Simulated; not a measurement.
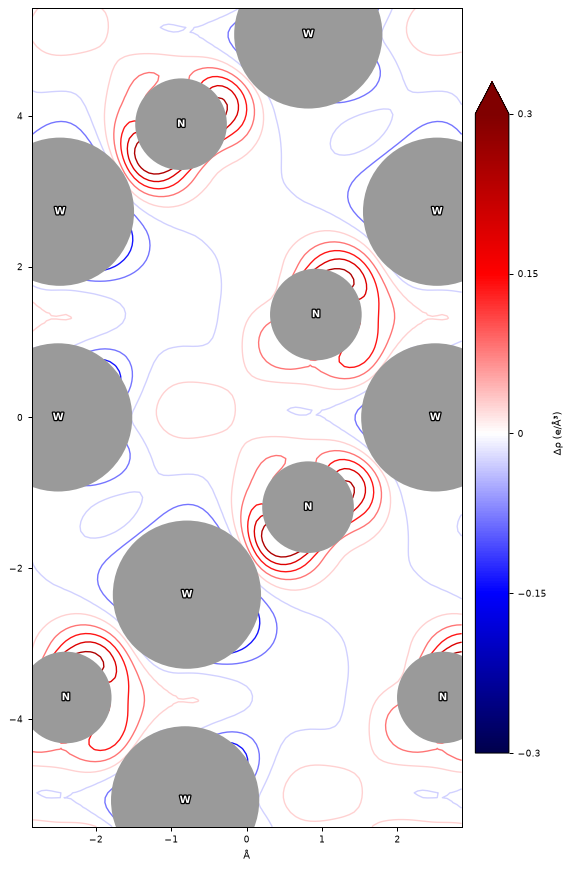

Figure 1: W2N3. Deformation density (self-consistent density less superposed neutral spherical atoms): a map on the (010) plane of the conventional cell, with grey discs over the atomic cores. Cores are masked to 1.0 Å (W) and 0.6 Å (N).

Space group Cm; the calculation finds a residual pressure of about 3 GPa at this fixed cell. The cell comes from a database of computed structures, not from a measurement.

Computed with an electronic-structure code, DFT PBE, scalar-relativistic, plane waves, PAW.

In a PAW calculation such maps are meaningful between the atoms, not at the nuclei.

Q: Describe the bonding charge.

A: N–W (1.98 Å): Δρ is +0.07 e/Å³ at the midpoint (inside or at the edge of a masked core, so read it with care).
W–W (2.73 Å): Δρ is +0.03 e/Å³ at the midpoint.
Over the whole cell, outside the masked cores, the largest gain lies at the edge of the masked core of N, and the largest loss lies at the edge of the masked core of W.
In all about 0.28 e an atom is rearranged against the free atoms.
Bader charges: W +1.80 to +2.46 and N −1.32 e.

The run took 100 s on 2 threads of AMD EPYC 7R43 64-Core Processor (Zen 3), on a shared host, peak memory 0.67 GiB.
